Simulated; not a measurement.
Consider YRh.

Input file:

```
crystal:
  lattice:
    - [3.407, 0.0, 0.0]
    - [0.0, 3.407, 0.02129375]
    - [0.0, 0.02129375, 3.407]
  atoms:
    - { symbol: "Y", position: [0.5, 0.5, 0.5] }
    - { symbol: Rh, position: [0.0, 0.0, 0.0] }
basis:
  ecutwfc: 420
kpoints:
  mp_grid: { grid: [14, 14, 14] }
hamiltonian:
  xc: pbesol
scf:
  occupations: { method: gaussian, width: 0.15 }
output:
  forces: true
  stress: true
  eigenvalues: true
  write_density: true
  write_potential: true
  elf: true
  volumetric_format: npy
```

Launched as:

```sh
dft run input.yaml --threads 1 --pin off --max-ram 2560MiB --backend cpu --events-out ev --progress --plain --runs-dir out
```

Below, planes, directions and counts refer to the conventional cell (a = 4.79 Å, b = 4.85 Å, c = 3.41 Å, α = 90.00°, β = 90.00°, γ = 90.00°).

Space group Cmmm; changed on purpose from its base cell (strain +0.0125 x Voigt [0, 0, 0, 1, 0, 0], atoms carried along); computed pressure about −2 GPa in this cell; computed without spin polarisation.

Computed with DFT PBEsol, scalar-relativistic, plane waves, PAW.

What can the converged valence pseudo-density and electron localisation function tell about the bonding?

Y–Rh (2.96 Å): ρ at the midpoint is about 0.22 e/Å³; the ELF is about 0.20 at the midpoint (no localised pair shows between them).

Does the calculation make it a metal, or give it a gap?

It has no gap at the Fermi level at this level of theory.

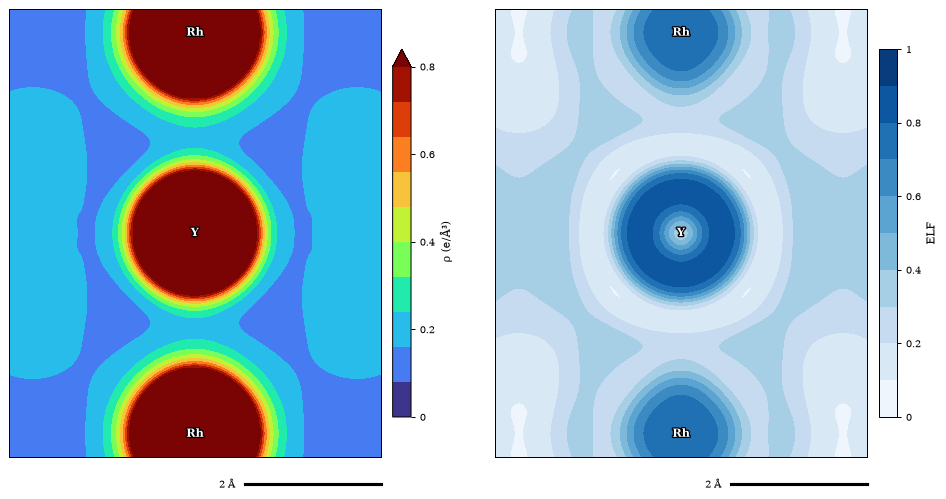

Computed valence pseudo-density and electron localisation function on the (011) plane of the conventional cell, in this order. 

The density is the valence pseudo-density of a PAW calculation; it isn't the true density close to the nuclei.

Time and hardware: the PBEsol single point behind this (2 atoms in its input) needed 14 s (wall time) on one thread of Arm Neoverse V2, with a peak memory of 0.51 GiB. The host was shared with other jobs. The program was a development build.
